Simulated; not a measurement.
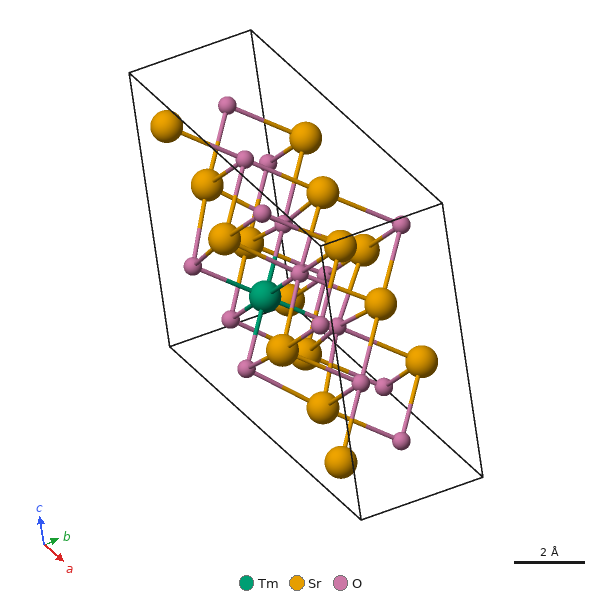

This ball-and-stick model is shown slightly off an axis. The parallelepiped is the supercell. The host is SrO, in a cell of 32 sites, and the cell carries a charge of +1.

> Where does the cell differ from the host, and how?

Thulium on a strontium site (a substitutional impurity). It is bonded to six O in an octahedral arrangement at about 2.3 Å.

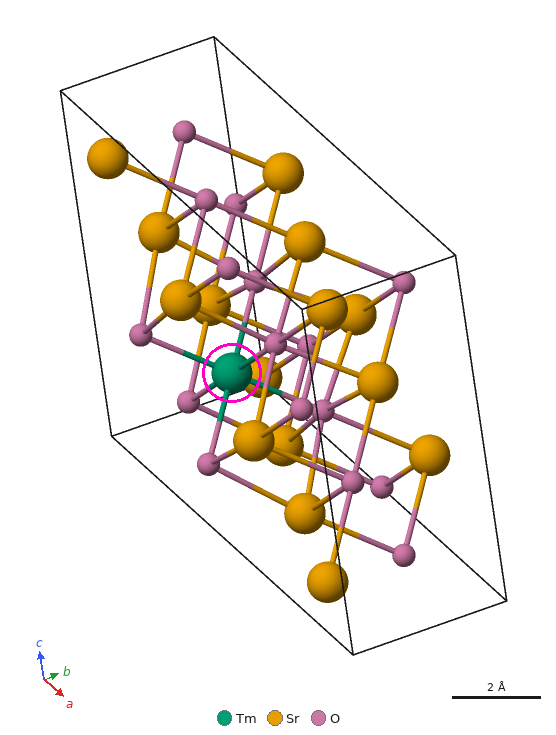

The same cell with a ring at the defect's site.

The atoms were relaxed in the host's cell with DFT PBEsol, scalar-relativistic, plane waves, PAW.

Run time: the PBEsol relaxation behind this took 3.2 min of wall time on 8 threads of Intel Xeon at 2.5 GHz (Skylake/Cascade Lake). Shared machine; development build.
